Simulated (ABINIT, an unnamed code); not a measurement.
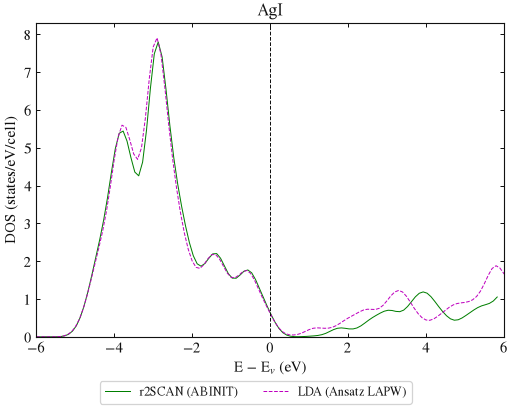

Total densities of states of rocksalt AgI, space group Fm-3m (No. 225), 2 atoms in the primitive cell (cubic a = 6.169 Å), by two methods on the same cell. The DOS curves are built from the levels of the k mesh with Gaussians 0.55 eV wide, which also blur the band edges; ripples of that width can come from the mesh. Each is counted from its own valence-band top.

What changes from one method to the other?

r2SCAN (ABINIT) gives a gap of 1.17 eV and LDA (unnamed-code LAPW) gives a gap of 0.52 eV.

Settings. r2SCAN (ABINIT): JTH PAW PBE v2.0, no spin polarisation, no spin-orbit coupling, 8×8×8 k mesh, 544 eV cutoff, Fermi-Dirac smearing of 0.05 eV (ABINIT). LDA (unnamed-code LAPW): all-electron LAPW, no spin polarisation, no spin-orbit coupling, 8×8×8 k mesh, Fermi-Dirac smearing of 0.05 eV (unnamed code).

Gaps are the smallest over all k points computed. The two runs differ in program as well. The cell is at −5 GPa in LDA (unnamed-code LAPW) and −1 GPa in r2SCAN (ABINIT). Spin-orbit coupling is left out, which matters for I. LDA, GGA and most meta-GGA functionals understate gaps. The usual form of AgI is wurtzite or zincblende. r2SCAN (ABINIT): the PAW data sets were made with another functional.

Wall time with 2 atoms in the input: LDA band structure in the unnamed code, 18 s on one thread of Arm Neoverse V1. The times give a sense of scale. The hosts were shared, so the times are rough. The unnamed code was a development build.
